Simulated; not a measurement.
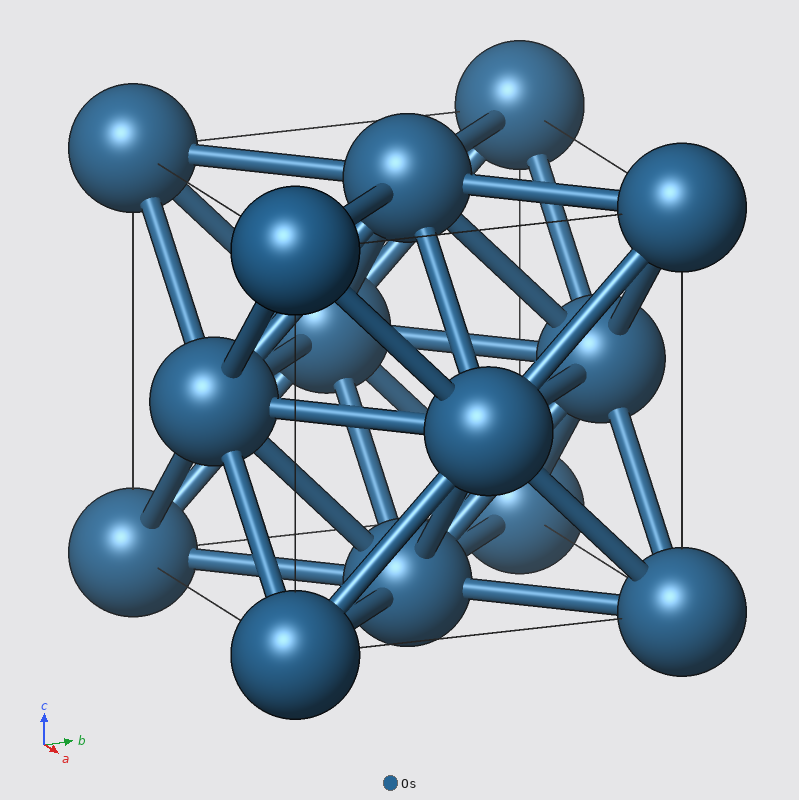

The figure gives a ball-and-stick picture of the atoms, viewed slightly off an axis. The lines enclose the conventional unit cell; boundary atoms appear with their images.

Size of the cell: a = 3.83 Å, b = 3.83 Å, c = 3.83 Å, α = 90.00°, β = 90.00°, γ = 90.00°.

**Count the atoms in the cell.**

4 (osmium), counting shared atoms by their share.

**Give the crystal system and centring.**

Face-centred cubic.

**Identify the space group.**

Fm-3m (No. 225), with Os on 4a.

**What structure family is shown?**

Face-centred cubic (Cu type).

**Does the bonding give isolated units, chains, sheets or a framework?**

The bonds build a three-dimensional framework.

The model was built from a structure as deposited in the Crystallography Open Database. The cell was then strained or its atoms displaced on purpose. It was run through an electronic-structure code as a DFT input.

Timing: the r2SCAN single point behind this needed 8.5 s (wall time) on one thread of Arm Neoverse V1, with a peak memory of 0.36 GiB. The host was shared with other jobs. The program was a development build.
